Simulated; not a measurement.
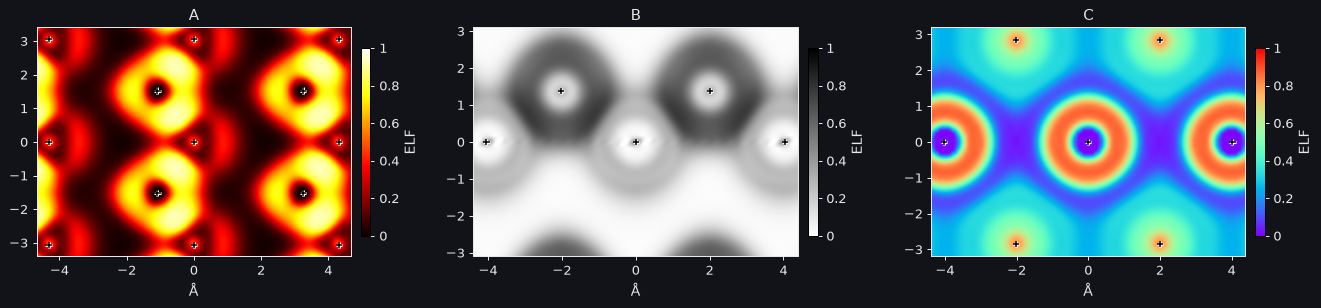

The electron localisation function of 3 systems, each on a plane through atoms (crosses mark nuclei in the plane).

Computed with DFT, LDA, PAW with the program's default frozen-core files, scalar-relativistic; relaxation of cell and atoms.

System 1: BaHg, the (011) plane of the conventional cell. Space group Pm-3m; a cell that goes back to a database of computed crystals (as listed there, or changed since), not necessarily the ambient phase.

```
CELL_PARAMETERS angstrom
4.02351 0.00000 0.00000
0.00000 4.02351 0.00000
0.00000 0.00000 4.02351
ATOMIC_POSITIONS crystal
Ba 0.00000 0.00000 0.00000
Hg 0.50000 0.50000 0.50000
```

System 2: SiC, the (011) plane of the conventional cell. Space group F-43m.

```
Si C
1.0
     4.32283    0.00000    0.00000
     0.00000    0.00000   -4.32283
     0.00000    4.32283    0.00000
Si C
4 4
Direct
  0.50000 0.50000 0.00000
  0.00000 0.50000 0.50000
  0.00000 0.00000 0.00000
  0.50000 0.00000 0.50000
  0.75000 0.75000 0.25000
  0.25000 0.75000 0.75000
  0.25000 0.25000 0.25000
  0.75000 0.25000 0.75000
```

System 3: GaAs, the (100) plane of the conventional cell. Space group I-4m2; changed on purpose from its base cell (in-plane strain +0.02, out-of-plane length and atoms relaxed by PAW).

> Which map belongs to which system?

Panel A is system 2, SiC: the plane holds Si and C. Si–C (1.87 Å): the ELF peaks at about 0.95 between the atoms, as expected for localised, covalent bonding. Panel B is system 3, GaAs: the plane holds Ga and As. Ga–As (2.44 Å): the ELF peaks at about 0.80 between the atoms, as expected for localised, covalent bonding. Panel C is system 1, BaHg: the plane holds Ba and Hg. Ba–Hg (3.48 Å): the ELF is about 0.15 at the midpoint (no shared electron pair shows on this line).

Run times: 3 timed runs behind this (LDA relaxation; inputs of 2 atoms) took 4.6 to 14 s of wall time each, on one thread of Intel Xeon 6975P-C (Granite Rapids). Launch command of the longest: `dft run input.yaml --threads 1 --pin off --max-ram 3072MiB --backend cpu --events-out ev --progress --plain --runs-dir out`. The hosts were shared with other jobs. The program was a development build.
